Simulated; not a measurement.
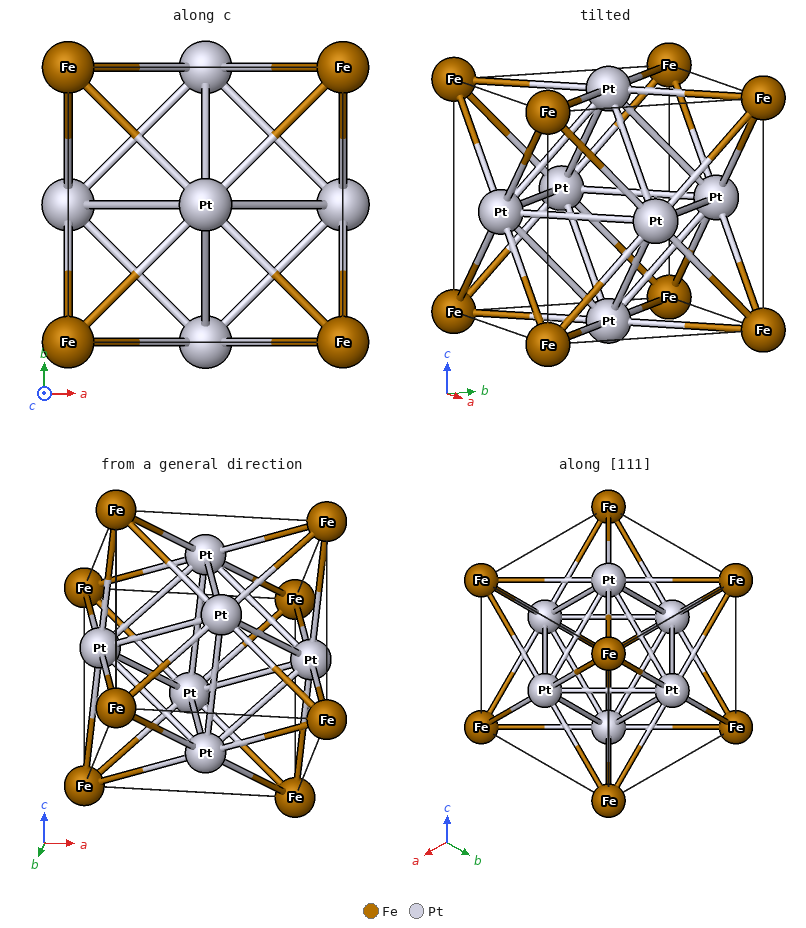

This ball-and-stick model is shown along the c axis, slightly off an axis, from a general direction and along [111]. The conventional unit cell is outlined; an atom on or near a face, edge or corner is repeated at each equivalent position.

Edges and angles: a = 3.859 Å, b = 3.859 Å, c = 3.859 Å, α = 90.00°, β = 90.00°, γ = 90.00°.

Determine the stoichiometry.

Answer. FePt3. The cell holds 1 Fe, 3 Pt, counting shared atoms by their share.

Give the space group.

Answer. Pm-3m (No. 221), with Fe on 1a and Pt on 3c.

What structure family is shown?

Answer. Cu₃Au (L1₂) type.

What kind of network do the bonds form?

Answer. The bonds build a three-dimensional framework.

Origin of the cell: a structure as deposited in the Crystallography Open Database. What is shown is the relaxed result from the program, DFT PBEsol, scalar-relativistic, plane waves, PAW.

Run time: a run of the PBEsol cell relaxation behind this (4 atoms in its input) needed 67 s of wall time on one thread of Intel Xeon 6975P-C (Granite Rapids), with a peak memory of 0.65 GiB. The host was shared, and the program was a development build.
